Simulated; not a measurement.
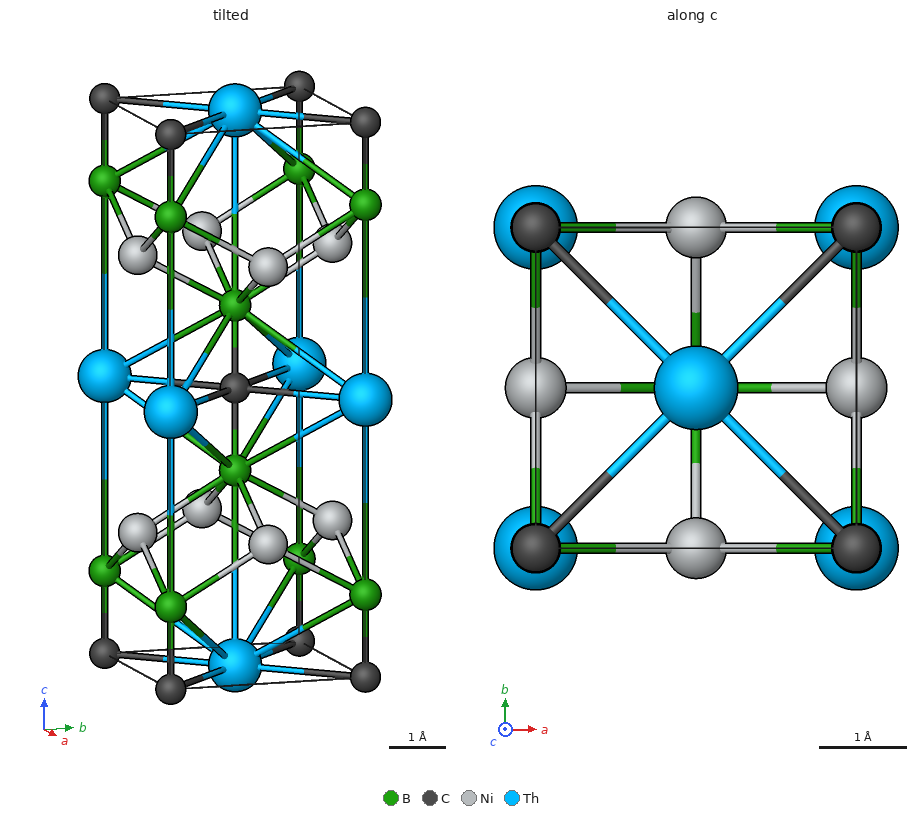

The figure gives a ball-and-stick picture of the atoms, viewed slightly off an axis and along the c axis. Thin lines show the conventional unit cell, with boundary atoms drawn in all their periodic places.

ThNi₂B₂C, space group I4/mmm (No. 139), a = 3.698 Å, b = 3.698 Å, c = 10.153 Å, α = 90.00°, β = 90.00°, γ = 90.00°. Provenance: a structure listed in the Materials Project. Earlier steps of the study may have refined or changed the cell and positions. A calculation with the program used it as input.

This one geometry was computed with an electronic-structure code (DFT, plane waves, PAW) at four levels of theory: LDA, PBE with spin-orbit coupling, r2SCAN and PBEsol.

### Which level gives the highest pressure at this volume, and what does that say about its equilibrium volume?

Highest: PBE with spin-orbit coupling (-0.1 GPa), which points to the largest equilibrium volume. Lowest, with the smallest volume: LDA (-10.5 GPa). Levels within 0.5 GPa of each other can't be told apart.

### How does the band gap change with the level of theory?

All levels give a metal.

### Collect the results in a table.

| level | cutoff (eV) | k-mesh of the run's cell | gap (eV) | pressure (GPa) | absolute moment (μB/atom) |
| --- | --- | --- | --- | --- | --- |
| LDA | 420 | 12×12×12 | metal | -10.5 | 0.00 |
| PBE with spin-orbit coupling | 420 | 12×12×12 | metal | -0.1 | 0.00 |
| r2SCAN | 500 | 12×12×12 | metal | -2.0 | 0.00 |
| PBEsol | 420 | 12×12×12 | metal | -5.9 | 0.00 |

Gaps are taken on the k-mesh, the band path or extra points of each run.

Wall times with 6 atoms in the input: LDA single point, 12 s; PBEsol single point, 16 s; r2SCAN single point, 68 s; PBE single point with spin-orbit coupling, 2.5 min. They ran on 4 threads of Arm Neoverse V2. Launch command: `dft run input.yaml --threads 4 --pin off --max-ram 6144MiB --backend cpu --events-out ev --progress --plain --runs-dir out`. The times give a sense of scale, and aren't a controlled comparison. The hosts were shared with other jobs. The program was a development build.
